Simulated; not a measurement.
MgSe

Input

```
crystal:
  lattice:
    - [0.0, 2.9359558738, 2.9359558738]
    - [2.9359558738, 0.0, 2.9359558738]
    - [2.9359558738, 2.9359558738, 0.0]
  atoms:
    - { symbol: Se, position: [0.5, 0.5, 0.5] }
    - { symbol: Mg, position: [0.0, 0.0, 0.0] }
hamiltonian:
  xc: lda
  pseudopotentials: { kind: paw_fr }
  dispersion: d3bjatm
magnetization:
  noncollinear: true
  spin_orbit: true
kpoints:
  mp_grid: { grid: [8, 8, 8] }
scf:
  occupations: { method: fermi_dirac, width: 0.15 }
output:
  forces: true
  stress: true
  eigenvalues: true
  write_density: true
  write_potential: true
  elf: true
  volumetric_format: npy
```

Launched as:

```sh
dft run input.yaml --threads 1 --pin off --max-ram 2560MiB --backend cpu --events-out ev --progress --plain --runs-dir out
```

Below, planes, directions and counts refer to the conventional cell (a = 5.87 Å, b = 5.87 Å, c = 5.87 Å, α = 90.00°, β = 90.00°, γ = 90.00°).

Space group Fm-3m; computed pressure about −12 GPa in this cell.

Level of theory: Kohn-Sham DFT of a periodic cell, LDA with D3(BJ)-ATM, spin-orbit coupling, built-in PAW.

**Predict the valence pseudo-density and electron localisation function between the atoms.**

Mg–Se (2.94 Å): ρ is about 0.19 e/Å³ halfway, with its minimum of 0.11 e/Å³ about 1.1 Å from Mg; the ELF is about 0.75 at the midpoint: a largely ionic contact.

**Does the calculation make it a metal, or give it a gap?**

It is gapped, with a Kohn–Sham gap of 1.0 eV at the computed k-points (the band edges may lie off the mesh, which would make the gap smaller).

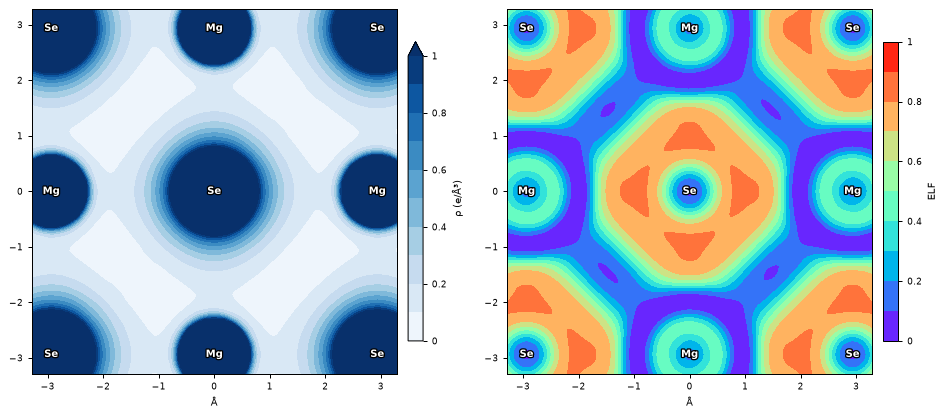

Computed valence pseudo-density and electron localisation function on the (001) plane of the conventional cell, in this order. 

In a PAW calculation such maps are meaningful between the atoms, not at the nuclei.

Run time: the run behind this (2 atoms in its input) needed 9.7 s (wall time) on one thread of Arm Neoverse V2, with a peak memory of 0.41 GiB. The host was shared with other jobs. The program was a development build.
